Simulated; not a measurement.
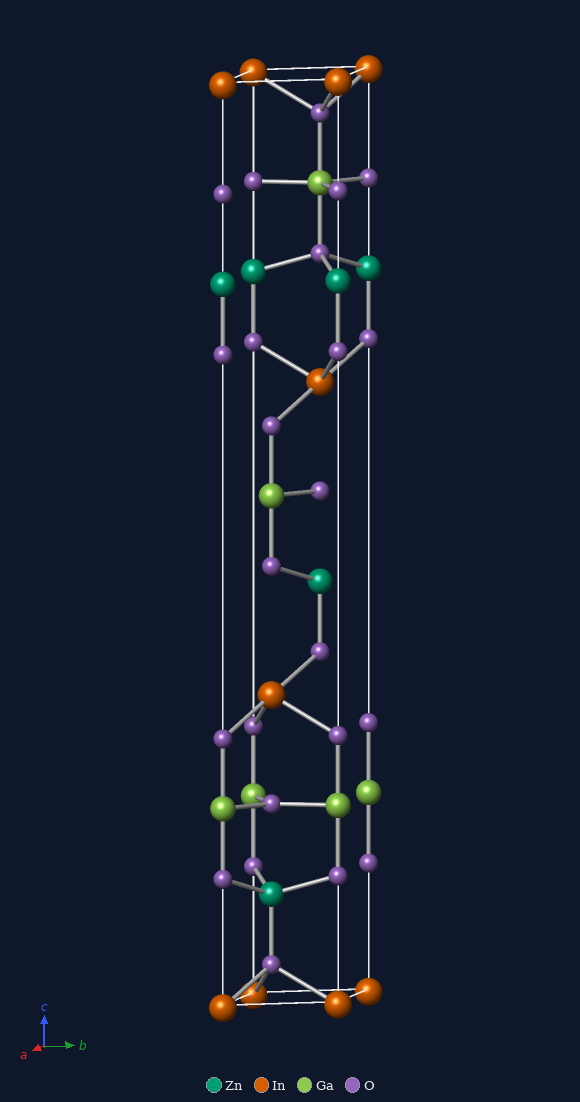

Shown here is a ball-and-stick view of the crystal, taken slightly off an axis. One conventional unit cell is framed, with atoms on its boundary repeated.

ZnInGaO$_{4}$, space group R3m (No. 160), a = 3.310 Å, b = 3.310 Å, c = 25.764 Å, α = 90.00°, β = 90.00°, γ = 120.00°. The cell started as a structure listed in the Materials Project. Earlier steps of the study, as a rule a relaxation of our own, may have changed the cell and positions, so they can lie some per cent off the listed ones. It went into a calculation with the program.

This one geometry was computed with an electronic-structure code (DFT, plane waves, PAW) at five levels of theory: HSE06, PBE with spin-orbit coupling, PBE, PBE0 and r2SCAN. It was relaxed beforehand with r2SCAN.

Q: Which level gives the highest pressure at this volume, and what does that say about its equilibrium volume?

A: Highest: PBE with spin-orbit coupling (6.9 GPa) and PBE (7.0 GPa), which points to the largest equilibrium volume. Lowest, with the smallest volume: HSE06 (0.1 GPa), PBE0 (-0.1 GPa) and r2SCAN (0.0 GPa). Levels within 0.5 GPa of each other can't be told apart.

Q: How does the band gap change with the level of theory?

A: PBE with spin-orbit coupling: a gap of 1.27 eV, direct; PBE: a gap of 1.29 eV, direct; r2SCAN: a gap of 1.77 eV, direct; HSE06: a gap of 3.01 eV, direct; PBE0: a gap of 3.71 eV, direct.

Q: Collect the results in a table.

A:
| level | cutoff (eV) | k-mesh of the run's cell | gap (eV) | pressure (GPa) |
| --- | --- | --- | --- | --- |
| HSE06 | 420 | 6×6×6 | 3.01 | 0.1 |
| PBE with spin-orbit coupling | 420 | 10×10×10 | 1.27 | 6.9 |
| PBE | 420 | 10×10×10 | 1.29 | 7.0 |
| PBE0 | 420 | 6×6×6 | 3.71 | -0.1 |
| r2SCAN | 500 | 10×10×10 | 1.77 | 0.0 |

Gaps are taken on the k-mesh, the band path or extra points of each run.

Timing: 5 timed runs behind this (inputs of 7 atoms) needed 11 s to 4.9 min of wall time each (median 64 s), on 4 threads of Intel Xeon Platinum 8488C (Sapphire Rapids). Of these: PBE band structure, 11 s; r2SCAN single point, 22 s; PBE0 single point, 2.9 min; HSE06 single point, 4.9 min. Launch command: `dft run input.yaml --threads 4 --pin off --max-ram 5529MiB --backend cpu --events-out ev --progress --plain --runs-dir out`. This isn't a like-for-like benchmark. The hosts were shared with other jobs. The program was a development build.
